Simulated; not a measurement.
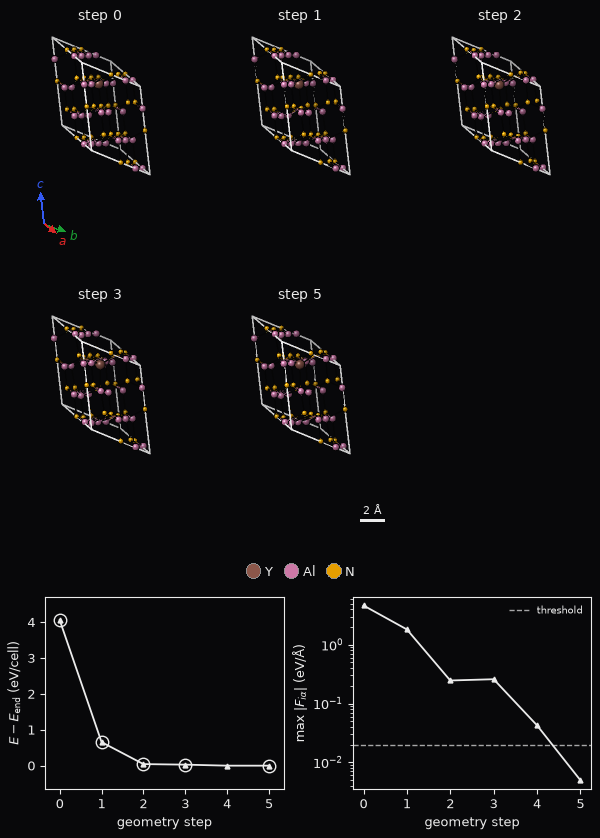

Frames of a relaxation of a defect cell of composition YAl$_{14}$N$_{16}$, marked on the history of the run. A ball-and-stick model of the cell of the calculation (origin shifted), seen slightly off an axis.

Case: Y on a Al site beside a Al vacancy, charge +0, atoms relaxed.

Theory: DFT PBE, scalar-relativistic, plane waves, PAW. Settings: plane-wave cutoff 420 eV; k-point mesh 2 × 2 × 2; occupations gaussian; smearing width 0.02 eV; mesh shifted by (0.5, 0.5, 0.5); collinear spin; atoms relaxed in a fixed cell; force threshold 0.02 eV/Å; at most 60 steps.

> What happens along the run?

The energy falls by 4.060 eV per cell of the calculation in 5 geometry steps. Largest force component: 4.7 eV/Å at the start, 0.005 eV/Å at the end. An N atom moves most: 0.38 Å along [0 −1 −3]. Largest moves by element: N 0.38 Å, Y 0.19 Å, Al 0.12 Å. The cell stays as it was. Some distances before and after: N–Y 1.907 → 2.209 Å, N–Y 1.907 → 2.164 Å, N–Y 1.907 → 2.131 Å, Al–N 1.907 → 1.836 Å. Bond angles that change, for instance: Al–N–Al 109.5° → 121.8°, Y–N–Al 109.5° → 100.2°, Al–N–Al 109.5° → 118.4°. Cost: 63 s on 4 threads of Intel(R) Xeon(R) Processor @ 2.70GHz, with other jobs on the host, peak memory 1.1 GiB. From step 0 to 1: an N atom moves most (0.19 Å), energy −3.403 eV per cell of the calculation. From step 1 to 2: an N atom moves most (0.15 Å), energy −0.613 eV per cell of the calculation. From step 2 to 3: the Y atom moves most (0.14 Å), energy −15.4 meV per cell of the calculation. From step 3 to 5: the Y atom moves most (0.07 Å), energy −28.7 meV per cell of the calculation.

Limits of the set-up: the periodic images lie only 7.6 Å apart, so the values are limited by the cell's size.
